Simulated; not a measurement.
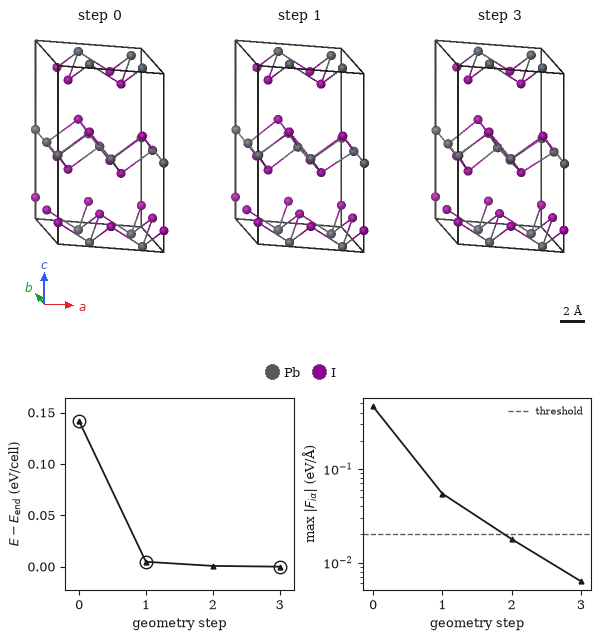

Frames of a relaxation of a defect cell of composition Pb8I15 (cell charge +1), marked on the history of the run. A ball-and-stick model of the cell of the calculation (origin shifted), seen slightly off an axis.

Case: I vacancy after atom 9 has jumped, atoms relaxed.

All numbers below come from DFT PBE, scalar-relativistic, plane waves, PAW. (plane-wave cutoff 420 eV; k-point mesh 3 × 3 × 2; occupations gaussian; smearing width 0.05 eV; no spin polarisation; atoms relaxed in a fixed cell; force threshold 0.02 eV/Å; at most 50 steps)

> What happens along the run?

The largest moves, 0.21 Å, are those of Pb atoms. Largest moves by element: Pb 0.21 Å, I 0.16 Å. The lattice vectors keep their values. Some distances before and after: I–Pb 3.278 → 3.165 Å, I–Pb 3.278 → 3.237 Å, I–Pb 3.278 → 3.301 Å. Bond angles that change, for instance: Pb–I–Pb 91.2° → 100.0°, I–Pb–I 180.0° → 172.5°, Pb–I–Pb 91.2° → 85.0°. The energy falls by 0.142 eV per cell of the calculation in 3 geometry steps. The largest force component goes from 0.46 to 0.0063 eV/Å. From step 0 to 1: Pb atoms move most (0.17 Å), energy −0.137 eV per cell of the calculation. From step 1 to 3: an I atom moves most (0.09 Å), energy −4.8 meV per cell of the calculation.

Limits of the set-up: the cell is charged, on a uniform background, and energies carry no finite-size correction.

Timing: the PBE relaxation behind this (23 atoms in its input) needed 5.3 min of wall time on 4 threads of Arm Neoverse V1, with a peak memory of 4.8 GiB. Launch command: `dft run input.yaml --threads 4 --pin off --max-ram 9216MiB --backend cpu --events-out ev --progress --plain --runs-dir out`. The host was shared, so the time is rough. The program was a development build.
